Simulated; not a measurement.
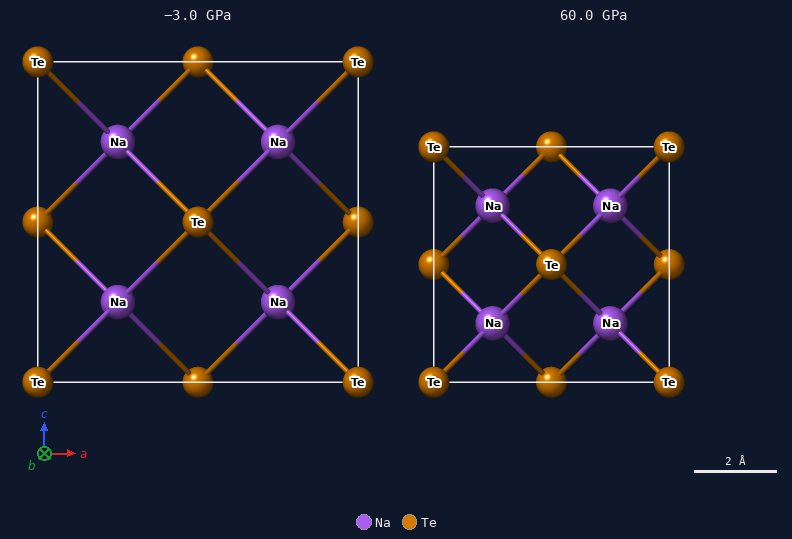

A crystal of Na2Te (set up in Fm-3m), relaxed (cell and atoms) at several target pressures. The picture shows the first and the last member. The picture is a ball-and-stick view of the conventional cell (4 times the calculation's cell), seen along the b axis. Lengths and directions refer to the drawn axes.

Computed with an electronic-structure code: DFT PBEsol, scalar-relativistic, plane waves, PAW. Set-up: plane-wave cutoff 420 eV; k-point mesh 6 × 6 × 6 at −3.0 to 3.0, 8 × 8 × 8 at 8.0 to 60.0 GPa; occupations gaussian; smearing width 0.02 eV; no spin polarisation; cell and atoms relaxed; force threshold 0.008 eV/Å.

```json
{"pressure (GPa)": "−3.0", "volume (Å³/atom)": "40.540", "a (Å)": "7.865", "band gap (eV)": "1.48"}
{"pressure (GPa)": "0.0", "volume (Å³/atom)": "31.698", "a (Å)": "7.246", "band gap (eV)": "2.02"}
{"pressure (GPa)": "3.0", "volume (Å³/atom)": "28.252", "a (Å)": "6.973", "band gap (eV)": "2.34"}
{"pressure (GPa)": "8.0", "volume (Å³/atom)": "?", "a (Å)": "?", "band gap (eV)": "?"}
{"pressure (GPa)": "15.0", "volume (Å³/atom)": "22.399", "a (Å)": "6.454", "band gap (eV)": "2.66"}
{"pressure (GPa)": "30.0", "volume (Å³/atom)": "19.213", "a (Å)": "6.132", "band gap (eV)": "2.42"}
{"pressure (GPa)": "60.0", "volume (Å³/atom)": "16.084", "a (Å)": "5.779", "band gap (eV)": "2.03"}
```

Q: Estimate the missing row from the others, and compare with the calculation.

A: Murnaghan's form V = V₀(1 + B′P/B₀)^(−1/B′), with V₀ = 31.698 Å³ from the row at zero pressure, fits the other rows with B₀ = 19.0 GPa and B′ = 3.91 (largest miss 0.285 Å³). At 8.0 GPa it gives 31.698 × (1 + 3.91 × 8.0/19.0)^(−1/3.91) = 24.714 Å³ per atom. The calculation gives 25.033 Å³/atom (a = 6.697 Å). The estimate is 0.319 Å³/atom too low. For the gap a parabola through the rows 0.0, 3.0, 15.0 gives 2.66 eV, and the calculation 2.72 eV (semilocal gaps, lower than measured ones as a rule). From the first member to the last: Na–Na 3.932 → 2.890 Å, Na–Te 3.406 → 2.502 Å.

The whole series:

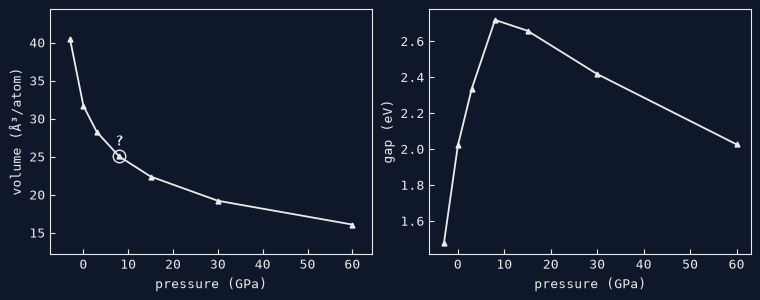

Whether another phase lies lower wasn't checked.

Timing: 7 of the runs behind this (inputs of 3 atoms) needed 10 to 15 s of wall time each (median 12 s), on one thread of Arm Neoverse V1 or Intel Xeon Platinum 8259CL (Skylake/Cascade Lake). For example: PBEsol cell relaxation, 10 s. Launch command: `dft run input.yaml --threads 1 --pin off --max-ram 2560MiB --backend cpu --events-out ev --progress --plain --runs-dir out`. The hosts were shared, and the program was a development build.
